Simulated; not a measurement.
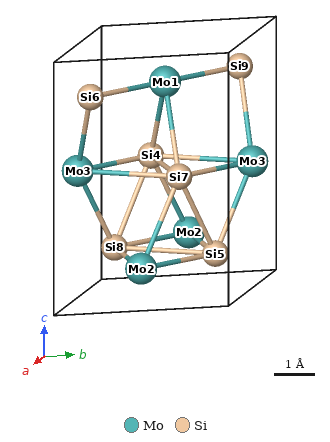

The structure as given in the input (ball-and-stick view of the cell of the calculation, seen slightly off an axis; atoms are numbered from 1 in the order of the input). An atom can appear more than once, as a periodic image. Near neighbours in the periodic cell (some may lie outside the picture): Mo has 10 Si at 2.57 to 2.67 Å; Si has 5 Mo at 2.57 to 2.67 Å and 5 Si at 2.55 to 2.67 Å.

**What a change does: geometry relaxation on MoSi2**

System: MoSi2 (P6₂22, 9 atoms in the cell).
Method of run A: Kohn-Sham DFT of a periodic cell, PBEsol, built-in PAW, no spin polarisation.

The structure derives from a Materials Project entry. Text and figures count atoms from 1; the logs count them from 0 in places.

### Input, run A
```yaml
crystal:
  lattice:
    - [4.5854715599, 0.0, 0.0]
    - [-2.29273578, 3.9711348592, 0.0]
    - [0.0, 0.0, 6.5797601]
  atoms:
    - { symbol: Mo, position: [0.5, 0.5, 0.8333333333] }
    - { symbol: Mo, position: [0.0, 0.5, 0.1666666667] }
    - { symbol: Mo, position: [0.5, 0.0, 0.5] }
    - { symbol: Si, position: [0.16387298, 0.32774596, 0.5] }
    - { symbol: Si, position: [0.67225404, 0.83612702, 0.1666666667] }
    - { symbol: Si, position: [0.83612702, 0.16387298, 0.8333333333] }
    - { symbol: Si, position: [0.83612702, 0.67225404, 0.5] }
    - { symbol: Si, position: [0.32774596, 0.16387298, 0.1666666667] }
    - { symbol: Si, position: [0.16387298, 0.83612702, 0.8333333333] }
hamiltonian:
  xc: pbesol
  pseudopotentials: { kind: paw }
kpoints:
  mp_grid: { grid: [7, 7, 4] }
scf:
  occupations: { method: fermi_dirac, width: 0.05 }
output:
  forces: true
  stress: true
  eigenvalues: true
relax:
  f_tol: 0.01
  max_steps: 40
  cell: { stress_tol: 0.05 }
```

Command:
```bash
dft run input.yaml --threads 4 --pin off --max-ram 11264MiB --backend cpu --events-out ev --progress --plain --runs-dir out
```

Hardware: 4 threads of Arm Neoverse V2, 24 GiB of memory available, shared host.

### Output, shortened to warnings, some set-up lines, iterations and results (run A)
```
Basis set: ecut = 420 eV, 2331 PW (Γ), exchange–correlation on 64×64×90 points (8 copies of the dense FFT grid, shifted against one another)
Symmetry: 12 space group operations
k-points: 24 of 196 (time reversal used)
Initial density: superposition of atomic densities (neutral atoms: chi_scale 0, normalization atom), corrected by the library's trained network
[...]
SCF iter   1: F=—  HF=-18426.550769 eV  |F-HF|=—  |Δ(HF+E_count)|=         —  Δρ=6.61e-3  dr2=4.47e-2  ethr=1.77e-3  ⟨swp⟩=7.6  Hψ=4431  notcnv=0
SCF iter   2: F=—  HF=-18426.547052 eV  |F-HF|=—  |Δ(HF+E_count)|=   3.72e-3  Δρ=3.44e-3  dr2=8.67e-3  ethr=6.77e-5  ⟨swp⟩=1.3  Hψ=1215  notcnv=0
SCF iter   3: F=—  HF=-18426.546011 eV  |F-HF|=—  |Δ(HF+E_count)|=   1.04e-3  Δρ=5.27e-4  dr2=2.88e-4  ethr=1.31e-5  ⟨swp⟩=2.6  Hψ=1404  notcnv=0
SCF iter   4: F=—  HF=-18426.545975 eV  |F-HF|=—  |Δ(HF+E_count)|=   3.59e-5  Δρ=6.79e-5  dr2=2.84e-6  ethr=4.36e-7  ⟨swp⟩=2.4  Hψ=1363  notcnv=0
SCF iter   5: F=—  HF=-18426.545875 eV  |F-HF|=—  |Δ(HF+E_count)|=   1.00e-4  Δρ=8.75e-6  dr2=4.21e-8  ethr=1.52e-10  ⟨swp⟩=8.5  Hψ=5012  notcnv=0
[... 24 lines ...]
SCF iter   6: F=-18426.550008 eV  HF=-18426.550008 eV  |F-HF|=0.00e0  |Δ(HF+E_count)|=  7.28e-12  Δρ=1.67e-9  dr2=2.32e-15  ethr=1.00e-12  ⟨swp⟩=1.0  Hψ=1008  notcnv=0
SCF iter   7: F=-18426.550008 eV  HF=-18426.550008 eV  |F-HF|=7.28e-12  |Δ(HF+E_count)|=  7.28e-12  Δρ=4.09e-10  dr2=1.36e-16  ethr=1.00e-12  ⟨swp⟩=1.0  Hψ=1008  notcnv=0
SCF iter   8: F=-18426.550008 eV  HF=-18426.550008 eV  |F-HF|=0.00e0  |Δ(HF+E_count)|=  3.64e-12  Δρ=1.34e-10  dr2=4.51e-17  ethr=1.00e-12  ⟨swp⟩=1.1  Hψ=2150  notcnv=0
SCF 4 converged in 8 iterations: F = -18426.550008 eV  dr2 = 4.51e-17
relax step   4: F+E_penalty+E_count = -18426.55000803 eV  Δ(F+E_penalty+E_count) = +1.472e-4 eV  max|allowed force component| = 9.281e-4 eV/Å  Δτ_max = 0.0000 Å  P = -0.005 …
basis re-selected at this cell: Δ(F+E_penalty+E_count) = +1.472e-4 eV, ΔP = -0.002 GPa vs the last step (what re-selecting the basis moved, of the pressure what is left beyond the Pulay correction that the steps carried, after the strain that the cell walked since its last selection, with what the …
SCF converged after 8 iterations
Free energy (F): -18426.550008 eV
Harris-Foulkes:  -18426.550008 eV  (|F-HF|=0.00e0)
Internal energy: -18426.548204 eV  (E = F + TS)
E sigma→0 (E₀):  -18426.549106 eV
Entropy (-TS):   -0.001804 eV (-0.200 meV/atom)
Fermi energy:    16.719904 eV
--- Per-component energies (eV) ---
  E_band       = -124.697405
  E_kinetic    = 1598.655767
  E_local      = -3416.911553  (includes V_loc(G=0)·N_el)
  E_nonlocal   = 585.384918
  E_hartree    = 1273.568031
  E_xc         = -891.431819
  E_vxc        = -987.782145  (∫ρ·V_xc dr)
  E_paw        = -12425.610047  (= ΣΔE_a)
  E_vpaw       = -451.180555  (= ΣTr[D̂ρ^β])
  E_aug_tail   = 0.000101  (compensation charges beyond the density's cutoff)
  E_ewald      = -5151.020863
  E_core_change = 0.817262  (= ΣΔE_core)
  E_smearing   = -0.001804  (= −TS)
  E_closure    = -0.000000  (closes the sum)
  Σ components = -18426.550008   (vs F -18426.550008, Δ=0.00e0)
--- Forces (eV/Å), atoms counted from 1 ---
  atom   1  Mo     0.00000000     0.00000000    -0.00000000
  atom   2  Mo    -0.00000000     0.00000000    -0.00000000
  atom   3  Mo     0.00000000    -0.00000000     0.00000000
  atom   4  Si    -0.00000000     0.00092814    -0.00000000
  atom   5  Si    -0.00080379    -0.00046407    -0.00000000
  atom   6  Si    -0.00080379     0.00046407     0.00000000
  atom   7  Si     0.00000000    -0.00092814     0.00000000
  atom   8  Si     0.00080379     0.00046407     0.00000000
  atom   9  Si     0.00080379    -0.00046407    -0.00000000
  max |Σ_I F_I| component: 9.56e-17 eV/Å
--- Stress (GPa, compression-positive) ---
       -0.004408      -0.000000       0.000000
       -0.000000      -0.004408       0.000000
        0.000000       0.000000      -0.007172
  P = ⅓ Tr σ = -0.0053 GPa (-0.053 kbar)
--- Relaxed structure (3 steps of the walk, 3 accepted, 1 SCFs on fresh bases) ---
  F+E_penalty+E_count = -18426.55000803 eV   max|allowed force component| = 9.281e-4 eV/Å   (the final SCF, on the basis selected at the relaxed cell)
[...]
```

Run B used a changed input.

### The two runs side by side

```tsv
quantity	run A	run B
outcome	converged	converged
free energy per atom (eV)	−2047.3944	−2047.9379
gap on the mesh (eV)	0.26	0.25
pressure (GPa)	−0.01	−0.02
volume per atom (Å³)	13.22	12.84
largest force (eV/Å)	0.001	0.003
SCF iterations	26	32
irreducible k-points	24	24
wall time (shared host)	14 s	17 s
```

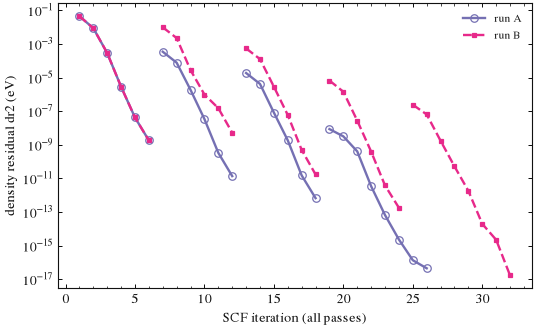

Convergence of the two runs: density residual dr2 against the SCF iteration. A break in a curve parts two SCF passes. Run A takes 26 iterations in all, and run B takes 32.

Which change of the input explains these differences?

The change (lines with − go, lines with + come):
```diff
+  dispersion: d3bj
```

The total energies belong to different models, so their difference says nothing on which is more stable or more accurate. The volume per atom goes from 13.22 to 12.84 Å³. The SCF takes 32 iterations over all geometry steps against 26.

### Output, shortened to warnings, some set-up lines, iterations and results (run B)
```
Basis set: ecut = 420 eV, 2331 PW (Γ), exchange–correlation on 64×64×90 points (8 copies of the dense FFT grid, shifted against one another)
Symmetry: 12 space group operations
k-points: 24 of 196 (time reversal used)
Initial density: superposition of atomic densities (neutral atoms: chi_scale 0, normalization atom), corrected by the library's trained network
[...]
SCF iter   1: F=—  HF=-18431.335563 eV  |F-HF|=—  |Δ(HF+E_count)|=         —  Δρ=6.61e-3  dr2=4.47e-2  ethr=1.77e-3  ⟨swp⟩=7.6  Hψ=4431  notcnv=0
SCF iter   2: F=—  HF=-18431.331847 eV  |F-HF|=—  |Δ(HF+E_count)|=   3.72e-3  Δρ=3.44e-3  dr2=8.67e-3  ethr=6.77e-5  ⟨swp⟩=1.3  Hψ=1215  notcnv=0
SCF iter   3: F=—  HF=-18431.330805 eV  |F-HF|=—  |Δ(HF+E_count)|=   1.04e-3  Δρ=5.27e-4  dr2=2.88e-4  ethr=1.31e-5  ⟨swp⟩=2.6  Hψ=1404  notcnv=0
SCF iter   4: F=—  HF=-18431.330770 eV  |F-HF|=—  |Δ(HF+E_count)|=   3.59e-5  Δρ=6.79e-5  dr2=2.84e-6  ethr=4.36e-7  ⟨swp⟩=2.4  Hψ=1363  notcnv=0
SCF iter   5: F=—  HF=-18431.330669 eV  |F-HF|=—  |Δ(HF+E_count)|=   1.00e-4  Δρ=8.75e-6  dr2=4.21e-8  ethr=1.52e-10  ⟨swp⟩=8.5  Hψ=5012  notcnv=0
[... 32 lines ...]
SCF iter   6: F=-18431.441065 eV  HF=-18431.441065 eV  |F-HF|=3.64e-12  |Δ(HF+E_count)|=  3.64e-12  Δρ=5.14e-9  dr2=1.97e-14  ethr=1.00e-12  ⟨swp⟩=1.0  Hψ=1008  notcnv=0
SCF iter   7: F=-18431.441065 eV  HF=-18431.441065 eV  |F-HF|=3.64e-12  |Δ(HF+E_count)|=  3.64e-12  Δρ=1.22e-9  dr2=2.23e-15  ethr=1.00e-12  ⟨swp⟩=1.0  Hψ=1008  notcnv=0
SCF iter   8: F=-18431.441065 eV  HF=-18431.441065 eV  |F-HF|=3.64e-12  |Δ(HF+E_count)|=  7.28e-12  Δρ=1.67e-10  dr2=1.70e-17  ethr=1.00e-12  ⟨swp⟩=1.2  Hψ=2145  notcnv=0
SCF 5 converged in 8 iterations: F = -18431.441065 eV  dr2 = 1.70e-17
relax step   5: F+E_penalty+E_count = -18431.44106528 eV  Δ(F+E_penalty+E_count) = +7.868e-4 eV  max|allowed force component| = 2.834e-3 eV/Å  Δτ_max = 0.0000 Å  P = -0.018 …
basis re-selected at this cell: Δ(F+E_penalty+E_count) = +7.868e-4 eV, ΔP = -0.009 GPa vs the last step (what re-selecting the basis moved, of the pressure what is left beyond the Pulay correction that the steps carried, after the strain that the cell walked since its last selection, with what the …
SCF converged after 8 iterations
Free energy (F): -18431.441065 eV
Harris-Foulkes:  -18431.441065 eV  (|F-HF|=3.64e-12)
Internal energy: -18431.439275 eV  (E = F + TS)
E sigma→0 (E₀):  -18431.440170 eV
Entropy (-TS):   -0.001790 eV (-0.199 meV/atom)
Fermi energy:    17.291662 eV
--- Per-component energies (eV) ---
  E_band       = -91.385930
  E_kinetic    = 1607.439212
  E_local      = -3355.121398  (includes V_loc(G=0)·N_el)
  E_nonlocal   = 586.933057
  E_hartree    = 1256.799479
  E_xc         = -894.809347
  E_vxc        = -992.179613  (∫ρ·V_xc dr)
  E_paw        = -12426.381506  (= ΣΔE_a)
  E_vpaw       = -452.056251  (= ΣTr[D̂ρ^β])
  E_aug_tail   = 0.000104  (compensation charges beyond the density's cutoff)
  E_ewald      = -5202.152039
  E_disp       = -4.964099  (pairwise vdW)
  E_core_change = 0.817262  (= ΣΔE_core)
  E_smearing   = -0.001790  (= −TS)
  E_closure    = 0.000000  (closes the sum)
  Σ components = -18431.441065   (vs F -18431.441065, Δ=0.00e0)
--- Forces (eV/Å), atoms counted from 1 ---
  atom   1  Mo     0.00000000    -0.00000000     0.00000000
  atom   2  Mo    -0.00000000     0.00000000    -0.00000000
  atom   3  Mo    -0.00000000     0.00000000     0.00000000
  atom   4  Si     0.00000000    -0.00283367     0.00000000
  atom   5  Si     0.00245403     0.00141684     0.00000000
  atom   6  Si     0.00245403    -0.00141684    -0.00000000
  atom   7  Si    -0.00000000     0.00283367    -0.00000000
  atom   8  Si    -0.00245403    -0.00141684    -0.00000000
  atom   9  Si    -0.00245403     0.00141684     0.00000000
  max |Σ_I F_I| component: 6.46e-17 eV/Å
--- Stress (GPa, compression-positive) ---
       -0.019502       0.000000       0.000000
        0.000000      -0.019502       0.000000
        0.000000       0.000000      -0.014798
  P = ⅓ Tr σ = -0.0179 GPa (-0.179 kbar)
--- Relaxed structure (4 steps of the walk, 4 accepted, 1 SCFs on fresh bases) ---
[...]
```
